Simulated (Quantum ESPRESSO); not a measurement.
HfN: geometry relaxation (part 2 of 2)

Continued. System: HfN (2 atoms in the cell). Method: Kohn-Sham DFT of a periodic cell, Q2D, SG15 PBE 1.2, spin-polarised (Quantum ESPRESSO 7.5); cutoff 1197.3 eV, 4×4×4 k-mesh, fermi-dirac of 0.05 eV, collinear spins. The structure derives from an entry of the Crystallography Open Database.

Geometry of the input (Å; fractional positions):
```
0.0000  2.2334  2.2560
2.2560  0.0000  2.2560
2.2560  2.2334  0.0000
Hf 0.0000  0.0000  0.0000
N  0.5000  0.5000  0.5000
```

Output, continued:
```
   -34.5050  -3.4415  -3.1161  -3.1157  11.5742  15.9020  15.9084  15.9095
    15.9457  15.9673  15.9690  15.9731  21.1644  24.2152  24.2619  25.3918
    30.8132  31.1504  31.2016  31.3261  36.2994  42.6292  43.9179  45.2150
    45.5281  52.8966

          k =-0.1759-0.5330 0.5277 (  2138 PWs)   bands (ev):

   -34.4714  -3.7729  -3.3160  -3.1607  12.2683  15.9084  15.9243  15.9424
    15.9556  15.9706  15.9850  16.0233  20.8279  22.2864  22.8740  27.3119
    32.0239  32.4633  34.2671  34.5467  37.1683  38.1614  42.5004  43.1593
    48.9812  50.4197

          k = 0.0000-0.3553 0.3518 (  2131 PWs)   bands (ev):

   -34.4820  -3.7039  -3.3426  -3.0400  12.5048  15.9116  15.9175  15.9448
    15.9566  15.9574  16.0023  16.0487  20.1537  22.0151  22.6036  29.8018
    30.1564  31.2011  32.3141  36.1727  37.0195  39.7771  41.7318  45.3515
    48.3372  49.9662

          k =-0.7036 0.0000 0.0000 (  2140 PWs)   bands (ev):

   -34.4609  -3.8156  -3.2849  -3.2754  11.5052  15.9108  15.9137  15.9221
    15.9577  15.9598  15.9686  15.9741  22.5755  24.0068  24.4051  24.4546
    32.0617  33.4781  33.6260  33.6654  35.8418  37.1816  44.1787  44.2285
    48.6945  48.8516

          k = 0.0000 0.3553 0.0000 (  2125 PWs)   bands (ev):

   -34.5035  -3.4383  -3.1290  -3.1290  11.6345  15.8959  15.8959  15.9091
    15.9626  15.9666  15.9771  15.9771  21.1338  24.1551  24.1551  25.4112
    30.8062  31.0822  31.2553  31.2553  36.6560  42.7372  44.1860  45.2918
    45.2918  52.8547

          k =-0.5277-0.1777 0.5277 (  2139 PWs)   bands (ev):

   -34.4699  -3.7767  -3.3106  -3.1796  12.2728  15.8995  15.9229  15.9432
    15.9437  15.9852  15.9883  16.0296  20.8350  22.3155  22.8571  27.2535
    32.0118  32.4843  34.3578  34.3674  37.3817  38.2372  42.4693  43.1075
    48.8727  50.4751

          k =-0.3518 0.0000 0.3518 (  2141 PWs)   bands (ev):

   -34.4820  -3.6896  -3.3370  -3.0572  12.4505  15.9142  15.9229  15.9494
    15.9559  15.9655  15.9846  16.0323  20.1948  22.0455  22.7121  29.7430
    30.0844  31.1712  32.5257  36.0802  36.8240  39.6399  41.9363  45.2748
    48.5299  49.9464

          k =-0.7036 0.3553 0.0000 (  2156 PWs)   bands (ev):

   -34.4607  -3.5506  -3.5506  -3.3302  12.1682  15.9045  15.9288  15.9288
    15.9575  15.9603  15.9603  16.0511  21.7305  22.4554  22.4554  29.2071
    29.2071  33.4968  33.5173  34.0465  38.6977  40.5711  40.5711  43.7848
    48.0900  48.0900

          k =-0.7036 0.0000 0.3518 (  2164 PWs)   bands (ev):

   -34.4593  -3.5630  -3.5521  -3.3283  12.1157  15.9031  15.9181  15.9242
    15.9584  15.9713  15.9729  16.0335  21.7970  22.4792  22.5736  29.0464
    29.0657  33.6071  33.6747  34.1790  38.3994  40.6742  40.6814  43.4760
    48.0797  48.1740

          k = 0.0000-0.7107 0.0000 (  2136 PWs)   bands (ev):

   -34.4580  -3.8092  -3.3008  -3.3008  11.5134  15.8988  15.8988  15.9211
    15.9595  15.9771  15.9773  15.9773  22.6832  23.9787  24.3794  24.3794
    32.0765  33.5560  33.5560  33.6291  35.9695  37.1653  44.2854  44.2854
    48.5134  48.8070

 ------ SPIN DOWN ----------

          k = 0.0000 0.0000 0.0000 (  2101 PWs)   bands (ev):

   -34.5490  -2.9546  -2.9546  -2.9437  10.4054  15.8567  15.8567  15.8661
    15.8686  16.0060  16.0060  16.0062  25.1057  25.1057  25.1589  27.4526
    27.4526  27.5665  29.6704  29.7893  30.0854  37.6105  52.8152  53.1311
    53.1312  53.6824

          k = 0.1759 0.1777-0.1759 (  2129 PWs)   bands (ev):

   -34.5155  -3.5008  -3.0053  -2.9903  11.6723  15.8851  15.9058  15.9129
    15.9199  15.9639  15.9695  16.0081  21.5543  22.9244  22.9497  28.5328
    29.2335  29.2463  32.6756  33.2751  33.5180  40.9796  45.4281  46.2186
    46.2528  54.0470

          k =-0.3518-0.3553 0.3518 (  2132 PWs)   bands (ev):

   -34.4819  -3.9949  -3.0553  -3.0326  13.0961  15.9180  15.9216  15.9284
    15.9845  16.0008  16.0115  16.1605  18.9239  21.6682  21.6758  31.2743
    31.6333  31.7058  32.5229  36.8999  37.1417  40.1827  40.4541  40.5707
    49.1113  51.2849

          k = 0.3518 0.0000 0.0000 (  2125 PWs)   bands (ev):

   -34.5050  -3.4415  -3.1161  -3.1157  11.5742  15.9020  15.9084  15.9095
    15.9457  15.9673  15.9690  15.9731  21.1644  24.2152  24.2619  25.3918
    30.8132  31.1504  31.2016  31.3261  36.2994  42.6292  43.9179  45.2150
    45.5281  52.8966

          k =-0.1759-0.5330 0.5277 (  2138 PWs)   bands (ev):

   -34.4714  -3.7729  -3.3160  -3.1607  12.2683  15.9084  15.9243  15.9424
    15.9556  15.9706  15.9850  16.0233  20.8279  22.2863  22.8740  27.3119
    32.0239  32.4633  34.2671  34.5467  37.1683  38.1614  42.5004  43.1593
    48.9812  50.4197

          k = 0.0000-0.3553 0.3518 (  2131 PWs)   bands (ev):

   -34.4820  -3.7039  -3.3426  -3.0400  12.5047  15.9116  15.9175  15.9448
    15.9566  15.9574  16.0023  16.0487  20.1537  22.0151  22.6036  29.8018
    30.1564  31.2011  32.3141  36.1727  37.0195  39.7771  41.7318  45.3515
    48.3372  49.9661

          k =-0.7036 0.0000 0.0000 (  2140 PWs)   bands (ev):

   -34.4609  -3.8156  -3.2849  -3.2754  11.5052  15.9108  15.9137  15.9221
    15.9577  15.9598  15.9686  15.9741  22.5755  24.0068  24.4051  24.4546
    32.0617  33.4781  33.6260  33.6654  35.8418  37.1816  44.1787  44.2285
    48.6945  48.8516

          k = 0.0000 0.3553 0.0000 (  2125 PWs)   bands (ev):

   -34.5035  -3.4383  -3.1290  -3.1290  11.6345  15.8959  15.8959  15.9091
    15.9626  15.9666  15.9771  15.9771  21.1338  24.1551  24.1551  25.4112
    30.8063  31.0822  31.2553  31.2553  36.6560  42.7372  44.1860  45.2918
    45.2918  52.8547

          k =-0.5277-0.1777 0.5277 (  2139 PWs)   bands (ev):

   -34.4699  -3.7767  -3.3106  -3.1796  12.2728  15.8995  15.9229  15.9432
    15.9437  15.9852  15.9883  16.0296  20.8350  22.3155  22.8571  27.2535
    32.0118  32.4843  34.3578  34.3674  37.3817  38.2371  42.4693  43.1075
    48.8727  50.4751

          k =-0.3518 0.0000 0.3518 (  2141 PWs)   bands (ev):

   -34.4820  -3.6896  -3.3370  -3.0572  12.4505  15.9142  15.9229  15.9494
    15.9559  15.9655  15.9846  16.0323  20.1948  22.0455  22.7121  29.7430
    30.0844  31.1712  32.5257  36.0802  36.8240  39.6399  41.9363  45.2748
    48.5299  49.9464

          k =-0.7036 0.3553 0.0000 (  2156 PWs)   bands (ev):

   -34.4607  -3.5506  -3.5506  -3.3302  12.1682  15.9045  15.9288  15.9288
    15.9575  15.9603  15.9603  16.0511  21.7305  22.4554  22.4554  29.2071
    29.2071  33.4968  33.5173  34.0465  38.6977  40.5711  40.5711  43.7847
    48.0900  48.0900

          k =-0.7036 0.0000 0.3518 (  2164 PWs)   bands (ev):

   -34.4593  -3.5630  -3.5521  -3.3283  12.1157  15.9031  15.9181  15.9242
    15.9584  15.9713  15.9729  16.0335  21.7970  22.4792  22.5736  29.0464
    29.0657  33.6071  33.6747  34.1790  38.3994  40.6742  40.6814  43.4760
    48.0797  48.1740

          k = 0.0000-0.7107 0.0000 (  2136 PWs)   bands (ev):

   -34.4580  -3.8092  -3.3008  -3.3008  11.5134  15.8988  15.8988  15.9211
    15.9594  15.9771  15.9773  15.9773  22.6832  23.9787  24.3794  24.3794
    32.0765  33.5560  33.5560  33.6291  35.9695  37.1653  44.2854  44.2854
    48.5134  48.8070

     the Fermi energy is    27.4243 ev

!    total energy              =    -466.91677866 Ry
     estimated scf accuracy    <          3.4E-10 Ry
     smearing contrib. (-TS)   =      -0.00088267 Ry
     internal energy E=F+TS    =    -466.91589599 Ry

     The total energy is F=E-TS. E is the sum of the following terms:
     one-electron contribution =    -104.59985019 Ry
     hartree contribution      =      92.23470606 Ry
     xc contribution           =     -43.00740814 Ry
     ewald contribution        =    -411.54334373 Ry

     total magnetization       =     0.00 Bohr mag/cell
     absolute magnetization    =     0.00 Bohr mag/cell

     convergence has been achieved in  12 iterations

     Forces acting on atoms (cartesian axes, Ry/au):

     atom    1 type  1   force =     0.00000000    0.00000000   -0.00000000
     atom    2 type  2   force =    -0.00000000   -0.00000000    0.00000000

     Total force =     0.000000     Total SCF correction =     0.000000

     Computing stress (Cartesian axis) and pressure

          total   stress  (Ry/bohr**3)                   (kbar)     P=      -93.65
  -0.00074095  -0.00000000  -0.00000000         -109.00       -0.00       -0.00
  -0.00000000  -0.00042793   0.00000000           -0.00      -62.95        0.00
  -0.00000000   0.00000000  -0.00074095           -0.00        0.00     -109.00

     BFGS Geometry Optimization
     Energy error            =      4.0E-62 Ry
     Gradient error          =      1.2E-31 Ry/Bohr

     bfgs converged in   1 scf cycles and   0 bfgs steps
     (criteria: energy <  1.0E-05 Ry, force <  1.0E-04 Ry/Bohr)

     End of BFGS Geometry Optimization

     Final energy             =    -466.9167786578 Ry
Begin final coordinates

ATOMIC_POSITIONS (crystal)
Hf               0.0000000000        0.0000000000        0.0000000000
N                0.5000000000        0.5000000000        0.5000000000
End final coordinates

=------------------------------------------------------------------------------=
   JOB DONE.
=------------------------------------------------------------------------------=
```

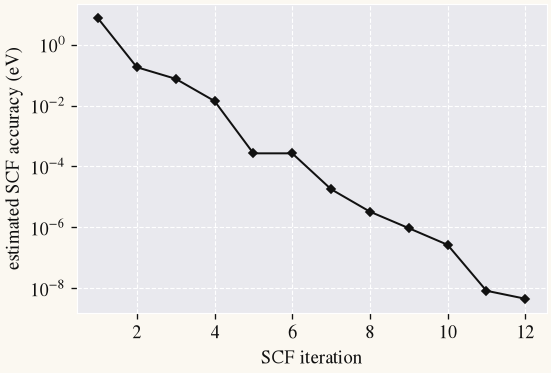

**Figure 1.** Convergence of the self-consistent field: estimated SCF accuracy against the iteration. The field takes 12 iterations in all.

Results in brief:

| quantity | value |
| --- | --- |
| outcome | converged |
| space group (tolerance 0.01 Å) | I4/mmm (139) |
| electrons treated | 31 |
| free energy | −6352.7264 eV |
| Fermi energy | 27.424 eV |
| gap on the k-point mesh | none (metallic) |
| net moment of the cell | 0.00 μB |
| integrated absolute moment | 0.00 μB |
| pressure | −9.36 GPa |
| final volume | 22.73 Å³ |
| largest force (length of the vector) | under 0.001 eV/Å |
| wall time | 22 s |
| peak memory | 0.08 GiB |

Further notes kept with the run: potentials made for another functional. Points of doubt noted for this run: coarse mesh; potentials made for another functional. Spin–orbit coupling is left out, which matters for Hf. The k-point mesh may be coarse for a cell of this size, so the results may not be converged.

Hardware used: one thread of Intel Xeon at 2.6 GHz (Ice Lake). The host was shared with other jobs.
